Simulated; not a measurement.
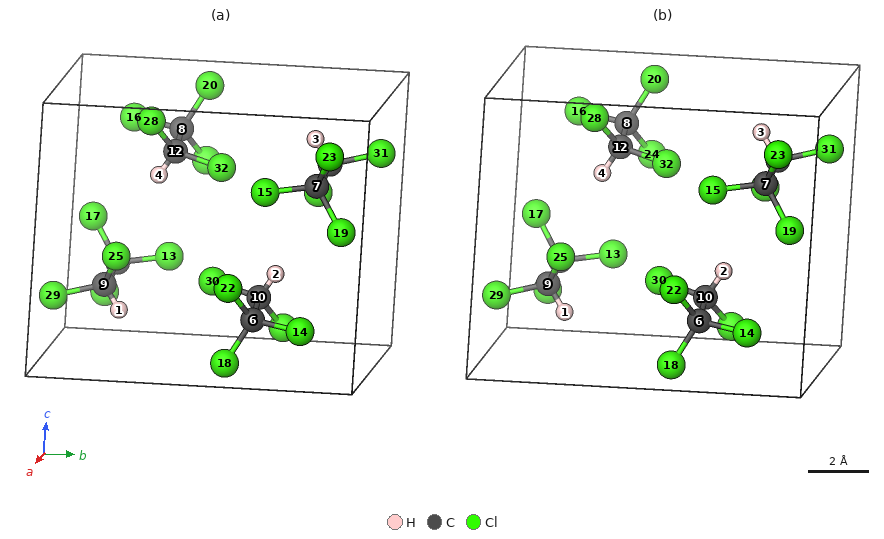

The structure of crystalline HC$_{2}$Cl$_{5}$ (set up in P2_1/c) (coarse preliminary run) before (left) and after (right) a relaxation, at one scale.

Style: ball-and-stick. Shown: the cell of the calculation, slightly off an axis.

The calculation used an electronic-structure code, DFT PBE+D3(BJ), scalar-relativistic, plane waves, PAW. Settings: plane-wave cutoff 420 eV; k-point mesh 4 × 2 × 2; occupations gaussian; smearing width 0.1 eV; no spin polarisation; cell and atoms relaxed; force threshold 0.05 eV/Å; at most 70 steps.

Describe what moved and what it gained.

After 5 accepted moves (8 points after the start) the energy has fallen by 46.6 meV per atom. Largest force component: 4.3 eV/Å at the start, 0.023 eV/Å at the end. The pressure goes from 3.75 to 0.12 GPa. The line search rejected the trial step at point 6 of the run, counted from 0. The SCF was repeated twice at an unchanged geometry on a basis and grid sized afresh for the cell, which shifted the energy by 1.1 meV per atom at most. The largest moves relative to the cell, 0.16 Å, are those of H atoms. Largest moves by element: H 0.16 Å, Cl 0.08 Å, C 0.07 Å. Cell: a 6.379 → 6.550 Å (+2.7 %), b 11.220 → 11.486 Å (+2.4 %), c 9.213 → 9.476 Å (+2.8 %), β 108.3° → 109.0°. Volume +7.6 %. Among the contacts that change: C–H 0.981 → 1.095 Å, C–C 1.612 → 1.551 Å, C–Cl 1.749 → 1.786 Å, C–Cl 1.758 → 1.774 Å. Among the angles between lasting bonds that change: C–C–Cl 108.3° → 111.5°. The space group stays P2_1/c (No. 14).

Cost: a run of the PBE+D3(BJ) cell relaxation behind this (32 atoms in its input) took 1.8 min (wall time) on 8 threads of Arm Neoverse V2. Command: `dft run input.yaml --threads 8 --pin off --max-ram 16384MiB --backend cpu --events-out ev --progress --plain --runs-dir out`. The host was shared with other jobs. The program was a development build.
